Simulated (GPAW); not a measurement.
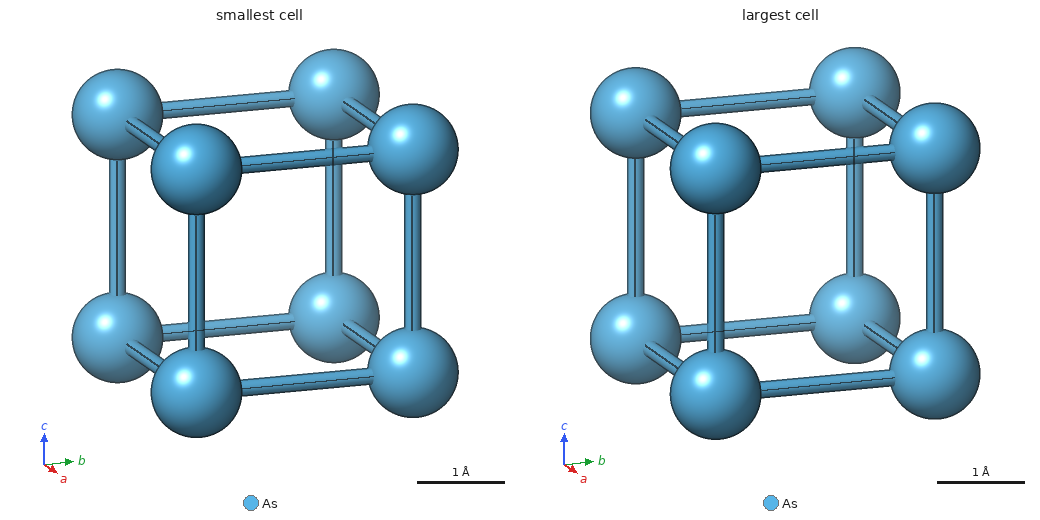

As, simple cubic (α-Po type), space group Pm-3m (No. 221), relaxed (cell and atoms, zero pressure) with five choices of dispersion term on top of PBEsol; the smallest and the largest of the relaxed conventional cells are drawn to one scale (sticks follow a distance rule). The start was a structure listed in the Materials Project. This isn't the form of As at room conditions, which is rhombohedral.

Alike in all runs: GPAW 26.7.0; functional PBEsol; potentials PAW data sets generated in the run's folder for this functional; cutoff 600 eV; k mesh 10 × 10 × 10 on the run's cell of 1 atom; occupations fermi-dirac, width 0.05 eV; no spin polarisation; no spin-orbit coupling. All runs are metallic.

| level | volume (Å³/atom) | a (Å) |
| --- | --- | --- |
| none | ? | ? |
| D3(BJ)-ATM | 18.79 | 2.659 |
| D4 | 18.96 | 2.666 |
| D3(BJ) | 18.73 | 2.656 |
| D3 | 19.16 | 2.676 |

Q: Fill in the row of none.

A: Volume 19.43 Å³/atom; a 2.688 Å. That is the largest volume of all.

Q: Order the levels by the relaxed volume, smallest first.

A: D3(BJ) (18.73 Å³/atom), D3(BJ)-ATM (18.79 Å³/atom), D4 (18.96 Å³/atom), D3 (19.16 Å³/atom), none (19.43 Å³/atom). Rows within a few tenths of a per cent can't be told apart.

Caveat: later steps reuse the first step's grids; pairwise dispersion terms can overbind metals strongly.

Cost: 5 timed runs behind this took 11 to 14 s of wall time each (median 12 s), on one thread of Arm Neoverse V2. Of these: PBEsol cell relaxation, 11 s; PBEsol+D3 cell relaxation, 11 s; PBEsol+D4 cell relaxation, 13 s; PBEsol+D3(BJ) cell relaxation, 14 s. Each time covers all that its run computed. The hosts were shared with other jobs.
